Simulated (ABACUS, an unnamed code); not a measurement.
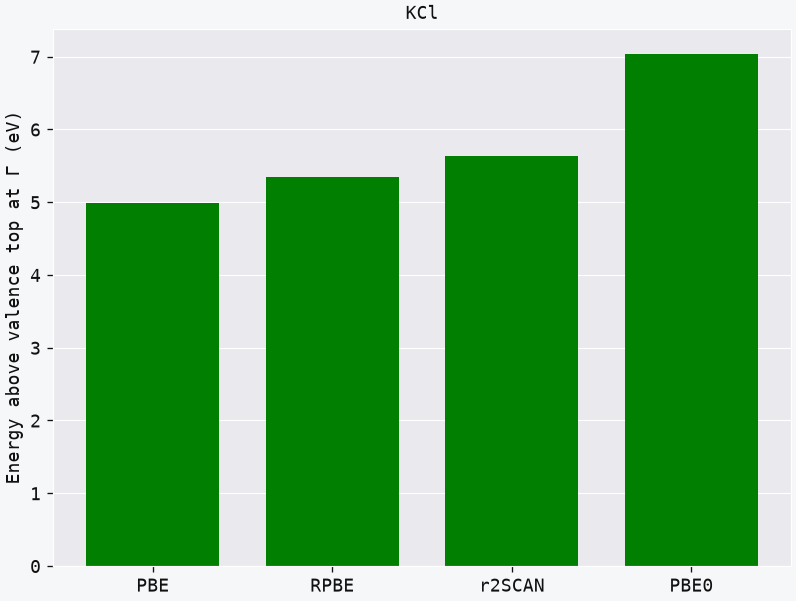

Lowest conduction level at Γ, counted from the valence-band top at Γ, by several methods on one cell of rocksalt KCl, space group Fm-3m, 2 atoms in the primitive cell, volume scaled by a factor 1.06; cubic a = 6.416 Å. All runs are without spin-orbit coupling and carry no moments.

| method | program | Γ (eV) |
| --- | --- | --- |
| PBE | unnamed-code LAPW | 4.99 |
| RPBE | ABACUS | 5.35 |
| r2SCAN | unnamed-code LAPW | 5.63 |
| PBE0 | unnamed code | 7.03 |

Q: One method is left out: HSE06. Predict its row. It was run as: HSE06, unnamed-code PAW, 4×4×4 k mesh, 420 eV cutoff, Fermi-Dirac smearing of 0.05 eV (unnamed code).

A: HSE06 screens off the long-range part of PBE0's exact exchange, so it lies between PBE and PBE0, here 0.74 eV under PBE0 at Γ. HSE06 gives 6.29 eV at Γ, which is +1.30 eV from PBE at Γ.

Q: How do the methods rank at Γ?

A: From low to high: PBE 4.99, RPBE 5.35, r2SCAN 5.63, HSE06 6.29, PBE0 7.03 eV.

Settings. PBE: all-electron LAPW, 7×7×7 k mesh, Fermi-Dirac smearing of 0.05 eV (unnamed code). RPBE: SG15 ONCV 1.2 PBE, 6×6×6 k mesh, 1007 eV cutoff, Fermi-Dirac smearing of 0.05 eV (ABACUS). r2SCAN: all-electron LAPW, 7×7×7 k mesh, Fermi-Dirac smearing of 0.05 eV (unnamed code). PBE0: unnamed-code PAW, 4×4×4 k mesh, 420 eV cutoff, Fermi-Dirac smearing of 0.05 eV (unnamed code).

These are five of the 16 methods that were run on this cell. Runs that lie over 0.07 eV from the median of the programs for their method weren't drawn. The runs come from different programs and meshes, which adds differences of its own. LDA, GGA and most meta-GGA functionals understate gaps. HSE06 and PBE0: the k mesh is coarse, so the values aren't converged, least of all with exact exchange. HSE06 and PBE0: the PAW data sets were made with another functional. RPBE: the potentials were made for another functional.

Wall times with 2 atoms in the input: PBE single point in the unnamed code, 3.4 s on one thread; HSE06 single point in the unnamed code, 4.4 s on one NVIDIA H100 GPU, with 2 threads; r2SCAN single point in the unnamed code, 4.7 s on one thread; PBE0 single point in the unnamed code, 7.3 s on one NVIDIA H100 GPU, with 2 threads. They ran on various AMD EPYC, Arm Neoverse and Intel Xeon processors, plus one NVIDIA H100 GPU for 2 of the runs. This isn't a like-for-like benchmark. The hosts were shared, and the unnamed code was a development build.
